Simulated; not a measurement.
**Single-point calculation of Al$_{9}$O (part 3 of 3)**

The same run, continued: Al$_{9}$O (slab, 10 atoms in the cell); DFT PBE, scalar-relativistic, plane waves, PAW, PAW set soft_1, spin-polarised; cutoff 420 eV, 9×9×1 k-mesh, Gaussian smearing of 0.1 eV, collinear spins. The structure derives from a Materials Project entry.

```
at 1 of the mixer's solves, the last at iteration 22, it left a direction of its history that read negative out of its fit and stepped the other way along it
WARN: The output density's exchange-correlation potential varies sharply where the density is thin. Do not read a vacuum level from v_tot or v_xc, or from such a field of the output density. On a cell that repeats whose density bears no net charge and no dipole along the vacuum's axis use v_es (v_loc + v_h of the components); under efield.dipole_correction with no amplitude use v_es + v_field, which holds any external_charges[].barrier, or the levels of the report's work_function block, which leave it out; under a non-zero efield.amplitude the vacuum is tilted and has no level; on a cell that repeats and bears such a dipole with no correction it is tilted too, and efield.dipole_correction with no amplitude gives each side of its ramp a level where efield: is served; in a cell that repeats whose density bears a net charge (total_charge, or a fill off its count) it is curved and has none; of a slab under crystal.periodic whose density bears no net charge use v_es, which has a level on each side, short of where the two are joined; of another it falls or rises all the way out and has none; of a slab beside external_charges read slab_vacuum_level instead, which it has where they leave it neutral. The grid or the basis barely resolves most such structure, and the values can differ between equally converged runs; as a rule a tighter scf.convergence.dr2_threshold does not remove it. Where the density itself ripples (under the LDA too) a higher basis.ecutwfc lessens it. The files hold the spikes' plane waves up to the density's cutoff. Files: v_tot_of_output_density and the like, and their columns of v_z.tsv (output.write_potential); v_xc_of_output_density and the like, and their columns of v_comp_z.tsv (output.write_potential_components). Measured: with its Gaussian average of σ = 0.25 Å subtracted twice, the exchange-correlation potential is over 0.1 eV at 121 of the grid points where the equally averaged density (valence and model cores) is under 1e-3 e/Å³, and 0.732 eV at the most among them, at an averaged density of 4.1e-7 e/Å³. The input density's (outcome.potential() and, of a run that writes arrays, v_tot and v_xc) is over 0.1 eV, so measured, at 10 points of its own thin density, 0.237 eV at the most. See output.write_potential in the manual, Limitations
SCF converged after 34 iterations
Magnetization: 1.7631 μB (17.3815 up, 15.6185 down)
Absolute magnetization: 1.9160 μB (∫|ρ↑−ρ↓|, with the PAW one-centre terms)
Spin contamination: 0.1774 ħ² per cell (⟨S²⟩ above its minimum at these occupations)
Per-site moments (μB) at R_I (Å): [(0.008179011032671255, 1.1770865515587725), (0.005611464153350831, 1.1770865515587725), (0.005201675172326023, 1.1770865515587725), (0.003920134284839136, 1.1754470108607047), (0.002417143723068905, 1.1750733951674879), (0.0019091151703203196, 1.1750733951674879), (-0.0014764135924608876, 1.1770865515587725), (-0.0027235000636201484, 1.1770865515587725), (-0.011785445026189254, 1.1770865515587725), (1.7389591019268316, 1.1770865515587725)]
Free energy (F): -5399.423463 eV
Harris-Foulkes:  -5399.423463 eV  (|F-HF|=3.04e-9)
Internal energy: -5399.394945 eV  (E = F + TS)
E sigma→0 (E₀):  -5399.409204 eV
Entropy (-TS):   -0.028518 eV (-2.852 meV/atom)
Fermi energy:    2.456827 eV
Dipole field:    D = -0.114488 V/Å  (p = -0.159551 e·Å, saw-weighted, corrected)
Work function:   Φ+ = 8.2159 eV   Φ− = 4.1217 eV
Levels:          The Fermi level and band energies are counted from a zero that moves with the ramp; work functions are not
--- Per-component energies (eV) ---
  E_band       = -73.910374
  E_kinetic    = 356.397644
  E_local      = -7741.369511  (includes V_loc(G=0)·N_el)
  E_nonlocal   = 143.529260
  E_hartree    = 3791.158199
  E_xc         = -404.678651
  E_vxc        = -345.534586  (∫ρ·V_xc dr)
  E_paw        = -4385.186563  (= ΣΔE_a)
  E_vpaw       = -72.153342  (= ΣTr[D̂ρ^β])
  E_aug_tail   = 0.000671  (compensation charges beyond the density's cutoff)
  E_efield     = 0.009133  (sawtooth field / dipole correction)
  E_vefield    = 2.903245  (∫n·V_field dr)
  E_ewald      = 2840.744873
  E_smearing   = -0.028518  (= −TS)
  E_closure    = 0.000000  (closes the sum)
  Σ components = -5399.423463   (vs F -5399.423463, Δ=0.00e0)
--- Forces (eV/Å), atoms counted from 1 ---
  atom   1  Al     0.00026237    -0.00015148    -0.11383495
  atom   2  Al    -0.00011343     0.00006549     0.03493001
  atom   3  Al    -0.00216465     0.00124976     0.01631113
  atom   4  Al     0.00011271    -0.00006507    -0.06645429
  atom   5  Al    -0.00050481     0.00029145     0.02659522
  atom   6  Al     0.00065567    -0.00037855     0.13291519
  atom   7  Al     0.00904711    -0.00522335    -0.10815197
  atom   8  Al    -0.00075020     0.00043313    -0.00841101
  atom   9  Al     0.07122500    -0.04112177     1.00757784
  atom  10  O     -0.07776862     0.04489974    -0.92147269
  max |Σ_I F_I| component: 4.49e-6 eV/Å
--- Band table (eV; the first three rows and the last of 50) ---
  k-point 0 ↑: bands = ["-15.4111", "-8.5767", "-8.3134", "-7.9632", "-7.4054", "-6.7235", "-5.9396", "-4.9789", "-3.9149", "-2.6912", "-1.5388", "-0.5227", "0.2464", "0.9280", "0.9303", "1.6307", "3.1796", "4.7141", "6.0298", "7.0130", "8.1599", "9.2644", "10.0765", "10.7657", "11.5044", "12.7504", "13.1573", "13.2368"]
  k-point 1 ↑: bands = ["-15.3454", "-8.2783", "-8.0154", "-7.6659", "-7.1090", "-6.4285", "-5.6460", "-4.6871", "-3.6252", "-2.4034", "-1.2775", "-0.3704", "0.4622", "0.6663", "0.8849", "1.8959", "3.4446", "4.9761", "6.2958", "7.2671", "8.3909", "9.3868", "9.6414", "9.9145", "10.0670", "10.4272", "10.6252", "11.0154"]
  k-point 2 ↑: bands = ["-15.1739", "-7.3867", "-7.1250", "-6.7778", "-6.2238", "-5.5475", "-4.7696", "-3.8165", "-2.7627", "-1.5569", "-0.5696", "-0.0318", "0.0911", "0.7583", "1.2392", "2.6680", "4.1629", "5.4029", "5.6508", "5.8979", "6.1498", "6.6944", "7.1425", "7.3200", "7.9167", "8.1811", "8.7636", "9.2582"]
  k-point 24 ↓: bands = ["-11.8238", "-3.8719", "-3.6175", "-3.2808", "-2.7408", "-2.0994", "-1.3831", "-1.3178", "-1.0534", "-0.8394", "-0.2308", "-0.1159", "0.4868", "0.5953", "1.3214", "1.5295", "1.9817", "2.2527", "2.5552", "3.1013", "3.4360", "3.7236", "4.4879", "4.6405", "5.5674", "6.0156", "6.9099", "7.5262"]
--- Löwdin populations: 10 sites ---
  site symbol       q [e]    m [muB]
     0     Al      2.9483     0.0153
     1     Al      2.9420     0.0086
     2     Al      2.9808     0.0084
     3     Al      2.9361     0.0068
     4     Al      2.9664     0.0031
     5     Al      2.9396     0.0052
     6     Al      2.9800    -0.0030
     7     Al      2.9441    -0.0069
     8     Al      2.8231    -0.0559
     9      O      6.1131     1.7802
  spilling = 0.012919 (of n_electrons = 33.000000)
```

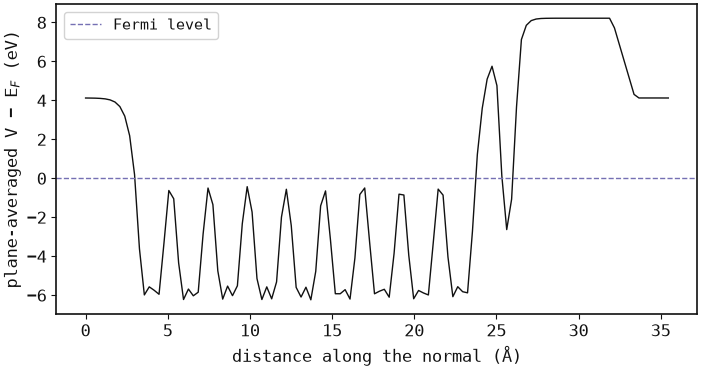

*Plane average of the electrostatic potential energy of an electron across the cell, from the Fermi level.*

The vacuum level lies 8.22 eV above the Fermi level on the upper side and 4.12 eV on the lower.

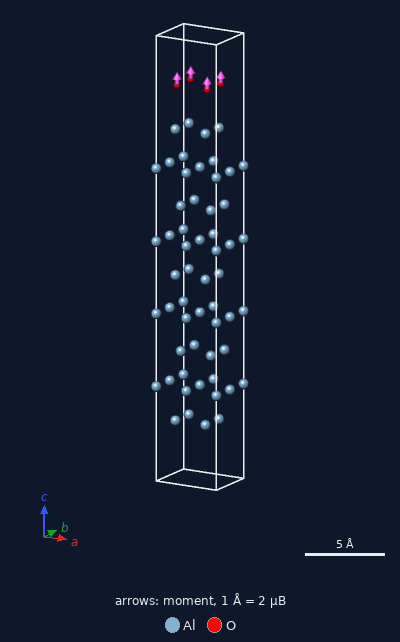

*Magnetic moments of the sites as pink arrows (ball-and-stick view of the 2 × 2 repeat of the cell, with the vacuum cut short, seen slightly off an axis); small moments hardly show. The run is collinear, so the axis drawn is arbitrary.*

Site moments: O10 (1.74 μB). They are counted near the atoms and needn't add up to the moment of the cell. Atoms are counted from 1 in the order of the input.

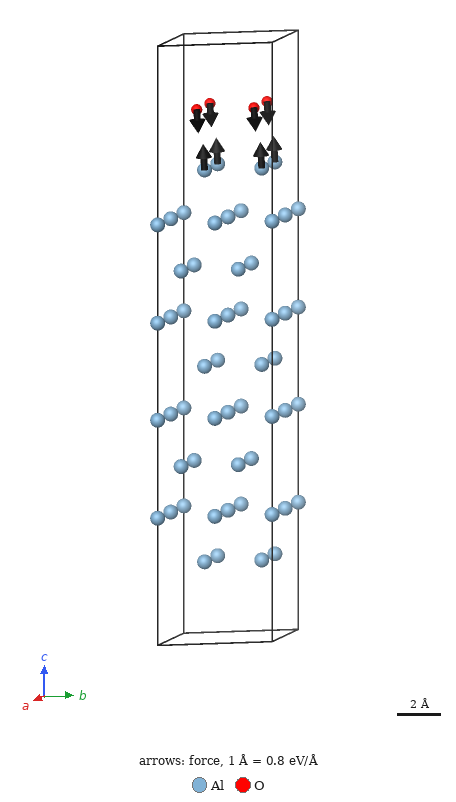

*Forces on the atoms as black arrows (ball-and-stick view of the 2 × 2 repeat of the cell, with the vacuum cut short, seen slightly off an axis); the smallest are left out.*

The largest act on Al9 (1.01 eV/Å); O10 (0.93 eV/Å). Atoms are counted from 1 in the order of the input and aren't labelled in the picture. The geometry is not a stationary point of this energy.

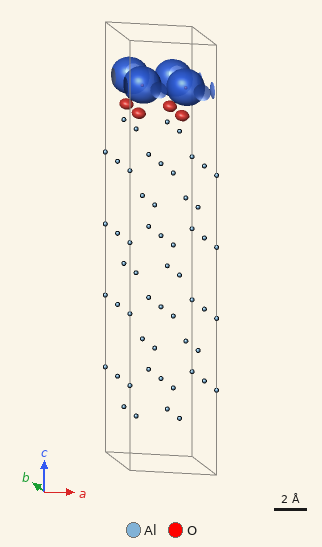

*Isosurfaces of the spin density at +0.015 (blue) and −0.015 e/Å³ (red), seen slightly off an axis. Sticks mark near contacts.*

The largest spin moments sit on O: +1.7 μB in one cell of 10 atoms: a single local moment. The cell of the calculation (10 atoms) carries 1.8 μB net. In a PAW calculation such maps are meaningful between the atoms, not at the nuclei.

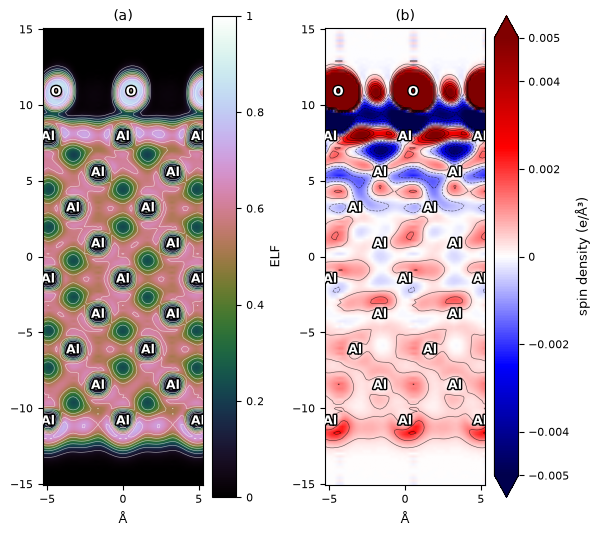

*(a) ELF; (b) magnetisation density (up minus down) on the (110) plane of the calculation cell, a cut from vacuum to vacuum.*

Atoms in the plane: Al and O. Al–Al (2.85 Å): the ELF peaks at about 0.65 between the atoms. The largest spin moments sit on O: +1.7 μB in one cell of 10 atoms: a single local moment. The cell of the calculation (10 atoms) carries 1.8 μB net.

This output came from the following input.

**Input**
```yaml
crystal:
  lattice:
    - [2.8535431553, 0.0, 0.0]
    - [-1.4267715776, 2.4712408633, 0.0]
    - [0.0, 0.0, 35.7605581613]
  atoms:
    - { symbol: Al, position: [0.3333333333, 0.6666666667, 0.1118550774] }
    - { symbol: Al, position: [0.0, 0.0, 0.1774403133] }
    - { symbol: Al, position: [0.6666666667, 0.3333333333, 0.2430255492] }
    - { symbol: Al, position: [0.0, 0.0, 0.3086107852] }
    - { symbol: Al, position: [0.3333333333, 0.6666666667, 0.3736276285] }
    - { symbol: Al, position: [0.0, 0.0, 0.4386134276] }
    - { symbol: Al, position: [0.6666666667, 0.3333333333, 0.5047341701] }
    - { symbol: Al, position: [0.0, 0.0, 0.5701287275] }
    - { symbol: Al, position: [0.3333333333, 0.6666666667, 0.6364709985] }
    - { symbol: O, position: [0.4444444444, 0.5555555556, 0.7184048427], spin: 2.0 }
basis:
  ecutwfc: 420
kpoints:
  mp_grid: { grid: [9, 9, 1] }
hamiltonian:
  xc: pbe
  pseudopotentials: { kind: paw, paw: { folder: soft_1 } }
scf:
  occupations: { method: gaussian, width: 0.1 }
output:
  forces: true
  eigenvalues: true
  populations: true
  write_density: true
  write_potential: true
  elf: true
  volumetric_format: npy
magnetization:
  spin_polarized: true
efield:
  axis: 3
  dipole_correction: true
  ramp_width: 0.04
```

Launch command:
```bash
dft run input.yaml --threads 1 --pin off --max-ram 3072MiB --backend cpu --events-out ev --progress --plain --runs-dir out
```

**Summary**

- outcome: converged
- electrons treated: 33
- free energy: −5399.4235 eV
- work function, top face: 8.22 eV
- work function, bottom face: 4.12 eV
- Fermi energy: 2.457 eV
- gap on the k-point mesh: none (metallic)
- net moment of the cell: 1.76 μB
- integrated absolute moment: 1.92 μB
- work function (upper face): 8.22 eV
- largest force (length of the vector): 1.011 eV/Å
- hardware: 1 thread of Arm Neoverse N1, 98 GiB of memory available, shared host
- wall time: 2.9 min
- peak memory: 0.56 GiB

**Remarks**

Notes on the run: the exchange-correlation potential is rough where the density is thin.
